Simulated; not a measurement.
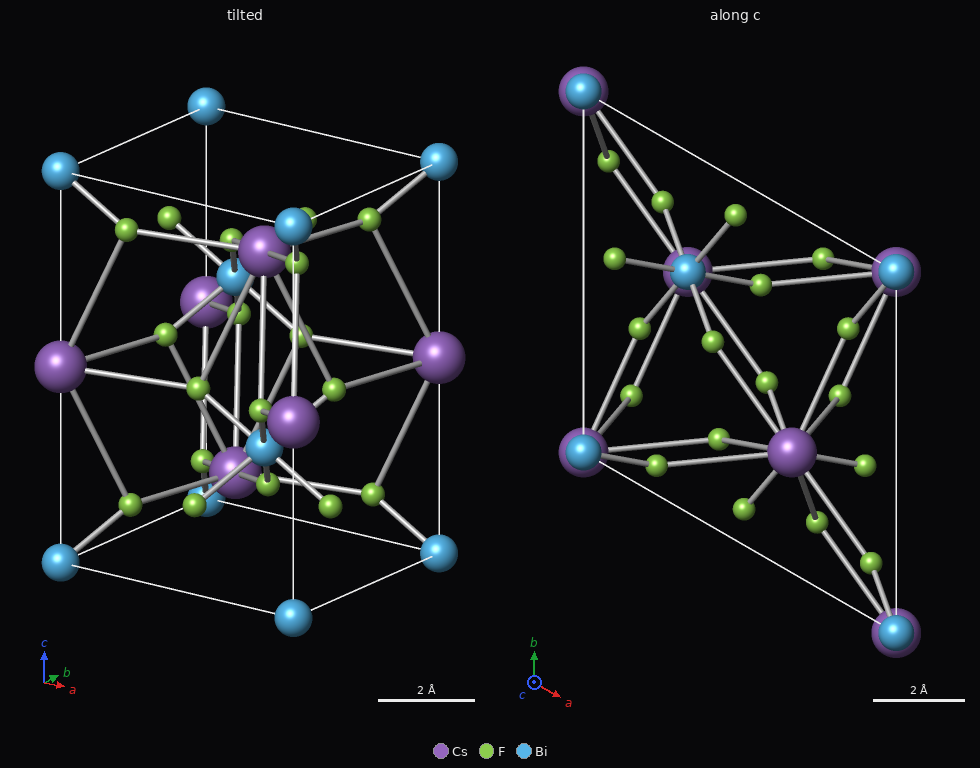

The crystal in a ball-and-stick representation, seen slightly off an axis and along the c axis. Atoms at the boundary of the conventional unit cell (the box) are drawn once for each face, edge or corner they touch.

Cell constants: a = 7.963 Å, b = 7.963 Å, c = 8.309 Å, α = 90.00°, β = 90.00°, γ = 120.00°.

What ratio of elements does the structure have?

Answer. CsBiF6. The cell holds 3 Cs, 3 Bi, 18 F, counting shared atoms by their share.

Which Bravais lattice does it have?

Answer. Rhombohedral (trigonal R) lattice; the crystal system is trigonal.

How many neighbours does Bi have, and of what kind?

Answer. Six F in an octahedral arrangement at about 2.0 Å.

How do the bonded atoms link up through the crystal?

Answer. With all bonds counted the structure is a three-dimensional framework. Leaving out the bonds to Cs, what remains is separate BiF6 groups.

The geometry is that of a structure as deposited in the Crystallography Open Database, scaled to 101.3 % of the listed volume, without relaxation. It was the input of a calculation with the program.

At this level of theory the cell isn't at rest (compressed, at 8 GPa and force components up to 1.1 eV/Å), so its distances can differ from those at equilibrium, the more so the softer the solid.

Cost: the run behind this (8 atoms in its input) took 49 s of wall time on one thread (processor not recorded). The program was a development build.
